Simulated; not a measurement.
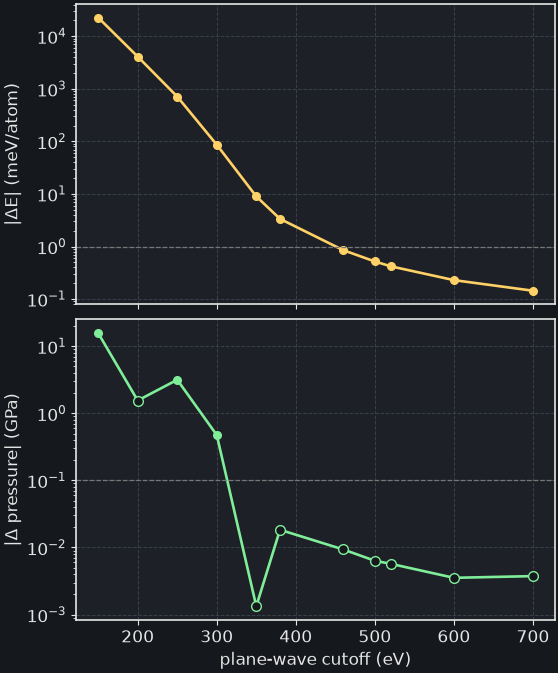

One cell, run at 12 values of the plane-wave cutoff (density cutoff scaled with it).
The run: Al3Cu (P4/mmm, 4 atoms in the cell), by DFT r2SCAN, scalar-relativistic, plane waves, PAW; 16×16×6 k-mesh, Gaussian smearing of 0.1 eV.
ΔE is the free energy less its value at the largest setting, 850 eV.
Dashed lines or grey bands mark the tolerance: 1 meV/atom and 0.1 GPa.
On logarithmic panels, open markers lie below the reference value and filled ones above.
The pressure holds the program's Pulay correction for the finite basis; without it, low cutoffs would be much further off.
The atoms sit off their equilibrium sites.
Values: 150 eV, 200 eV, 250 eV, 300 eV, 350 eV, 380 eV, 460 eV, 500 eV, 520 eV, 600 eV, 700 eV and 850 eV.

From which setting is the free energy converged to 1 meV/atom?

The free energy is within 1 meV/atom of the largest setting's value from 460 eV on. It is off by 23000 meV/atom at 150 eV, 86 meV/atom at 300 eV and 3.4 meV/atom at 380 eV (always above it). The smaller bases give higher energies, which fall towards the limit as the basis grows.

How does the pressure behave (tolerance 0.1 GPa)?

The pressure is within 0.1 GPa of the largest setting's value from 350 eV on. It is off by 16 GPa at 150 eV, 3.2 GPa at 250 eV and 0.48 GPa at 300 eV.

Time and hardware: 12 timed runs behind this (r2SCAN single point; inputs of 4 atoms) took 9.6 s to 2.5 min of wall time each (median 35 s), on one thread of AMD EPYC (Zen 3) or Arm Neoverse V1. Launch command: `dft run input.yaml --threads 1 --pin off --max-ram 2560MiB --backend cpu --events-out ev --progress --plain --runs-dir out`. The hosts were shared with other jobs. The program was a development build.
